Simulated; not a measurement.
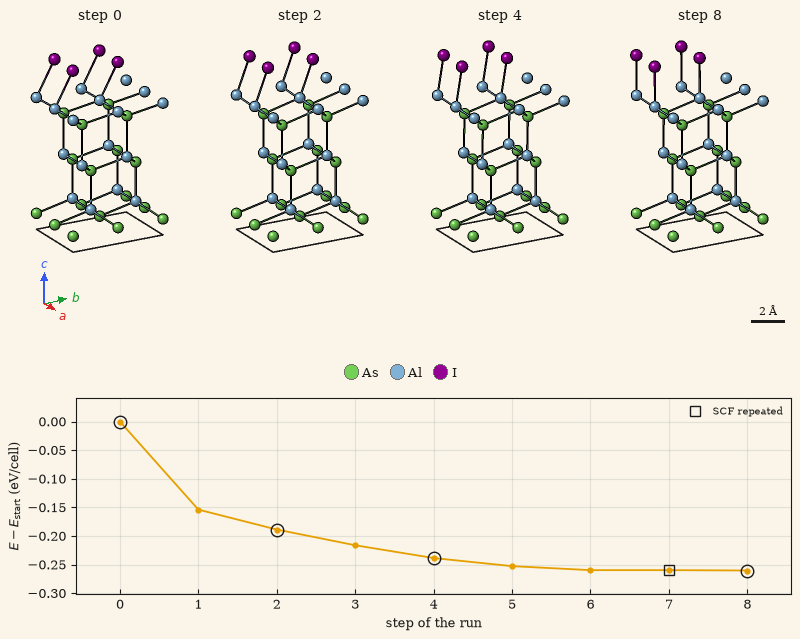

Frames of a constrained relaxation of a slab of composition Al₃As₃I (cut from the F-43m phase), marked on the history of the run. The picture is a ball-and-stick view of the 2 × 2 repeat of the cell, outlined in the plane, without the vacuum, seen slightly off an axis.

Case: I put at a bridge As-As site. The slab is the (1 1 1) face of AlAs with I on it. 3 atoms are held fixed.

Theory: DFT PBEsol, scalar-relativistic, plane waves, PAW. Settings: plane-wave cutoff 420 eV; k-point mesh 9 × 9 × 1; occupations gaussian; smearing width 0.05 eV; collinear spin; dipole correction; atoms relaxed in a fixed cell; force threshold 0.03 eV/Å; at most 70 steps.

> Describe the path.

Over 7 accepted moves (8 points after the start) the energy falls by 0.260 eV per cell of the calculation. Largest force component left free by the constraints: 1.4 eV/Å at the start, 0.0097 eV/Å at the end. 1 step only repeated the SCF at the same geometry. The largest move is that of the I atom, 1.20 Å at 75° to the normal (+c side). Largest moves by element: I 1.20 Å, Al 0.13 Å, As 0.04 Å. The cell doesn't change. Near-neighbour distances that change, for instance: Al–As 2.578 → 2.451 Å, Al–I 2.611 → 2.520 Å, Al–As 2.412 → 2.466 Å, Al–As 2.430 → 2.458 Å. Bond angles that change, for instance: As–Al–I 132.5° → 109.9°, As–Al–I 92.1° → 110.1°, Al–As–Al 106.2° → 110.0°. Cost: 4.7 min on 2 threads of Intel(R) Xeon(R) 6975P-C (Granite Rapids), with other jobs on the host, peak memory 1.1 GiB. From step 0 to 2: the I atom moves most (0.37 Å), energy −0.189 eV per cell of the calculation. From step 2 to 4: the I atom moves most (0.39 Å), energy −49.8 meV per cell of the calculation. From step 4 to 8: the I atom moves most (0.47 Å), energy −21.8 meV per cell of the calculation.

```json
{"step": "0", "E − E(0), meV/atom": "0.00", "largest force component, eV/Å": "1.3747", "note": ""}
{"step": "1", "E − E(0), meV/atom": "-21.98", "largest force component, eV/Å": "0.3641", "note": ""}
{"step": "2", "E − E(0), meV/atom": "-26.96", "largest force component, eV/Å": "0.1306", "note": ""}
{"step": "3", "E − E(0), meV/atom": "-30.88", "largest force component, eV/Å": "0.1264", "note": ""}
{"step": "4", "E − E(0), meV/atom": "-34.07", "largest force component, eV/Å": "0.0971", "note": ""}
{"step": "5", "E − E(0), meV/atom": "-36.10", "largest force component, eV/Å": "0.0563", "note": ""}
{"step": "6", "E − E(0), meV/atom": "-37.09", "largest force component, eV/Å": "0.0129", "note": ""}
{"step": "7", "E − E(0), meV/atom": "-37.09", "largest force component, eV/Å": "0.0129", "note": "same geometry, SCF repeated"}
{"step": "8", "E − E(0), meV/atom": "-37.18", "largest force component, eV/Å": "0.0097", "note": ""}
```

Limits of the set-up: the periodic images lie only 4.0 Å apart, so the values are limited by the cell's size.
